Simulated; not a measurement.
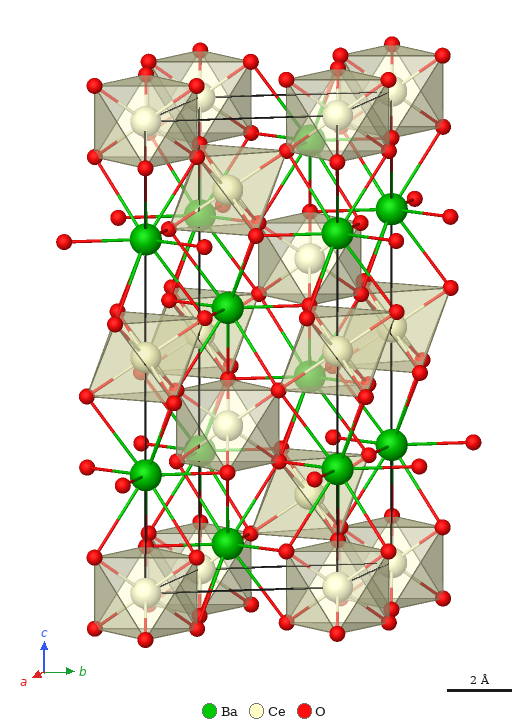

Drawn in the polyhedral manner and seen slightly off an axis. The wireframe shows the conventional unit cell. Some neighbours outside the box are added.

Cell parameters: a = 6.229 Å, b = 6.229 Å, c = 14.976 Å, α = 90.00°, β = 90.00°, γ = 120.00°.

Counted as bonded: Ba–O up to 3.34 Å, Ce–O up to 2.82 Å (cut-off distances).

The composition is BaCeO$_{3}$.

> Identify the Bravais lattice.

Rhombohedral (trigonal R) lattice; the crystal system is trigonal.

> What is the coordination of Ce?

Six O in an octahedral arrangement at about 2.2 Å.

> What are the polyhedra, and do they share corners, edges or faces?

The polyhedra are CeO6 octahedra; they share corners.

The structure was taken from a structure as deposited in the Crystallography Open Database. Earlier steps of the study may have refined or changed the cell and positions. An electronic-structure calculation with the program was run on it.

A run of the PBEsol single point behind this (20 atoms in its input) took 2.4 s (wall time) on 8 threads of Arm Neoverse V1, with a peak memory of 1.1 GiB. The host was shared with other jobs. The program was a development build.
